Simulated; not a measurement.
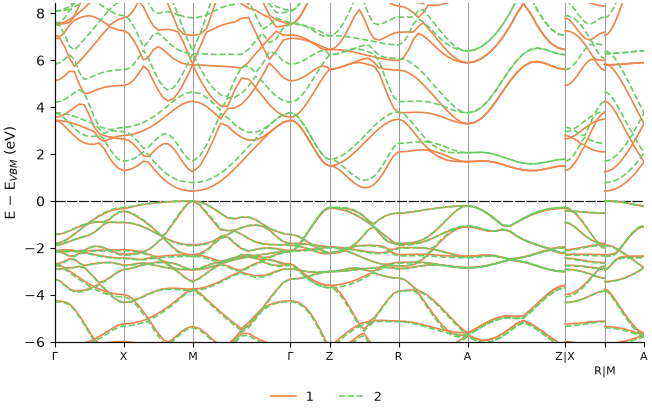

Band structures of PtS, space group P4_2/mmc (No. 131), 4 atoms in the cell (a = 3.494 Å, c = 6.116 Å (tetragonal axes)), by two methods on the same cell. Each is counted from its own valence-band top.

Question: Which curve is which? The methods: PBEsol, r2SCAN.

Answer: 1 is PBEsol; 2 is r2SCAN. PBEsol gives a gap of 0.42 eV along the path and r2SCAN gives a gap of 0.78 eV along the path.

Settings. PBEsol: built-in PAW, no spin polarisation, no spin-orbit coupling, 8×8×5 k mesh, 420 eV cutoff, Fermi-Dirac smearing of 0.05 eV. r2SCAN: built-in PAW, no spin polarisation, no spin-orbit coupling, 8×8×5 k mesh, 500 eV cutoff, Fermi-Dirac smearing of 0.05 eV.

Bands are joined in order of energy. Spin-orbit coupling is left out, which matters for Pt. The PAW data sets were made with another functional. LDA, GGA and most meta-GGA functionals understate gaps. The cell comes from a database of computed structures, and whether it is the stable form of this composition wasn't checked.

Wall-clock times with 4 atoms in the input: PBEsol band structure, 8.8 s on one thread of Intel Xeon at 2.3 GHz; r2SCAN band structure, 30 s on 2 threads of Intel Xeon at 2.5 GHz (Skylake/Cascade Lake). This isn't a like-for-like benchmark. The hosts were shared, and the program was a development build.
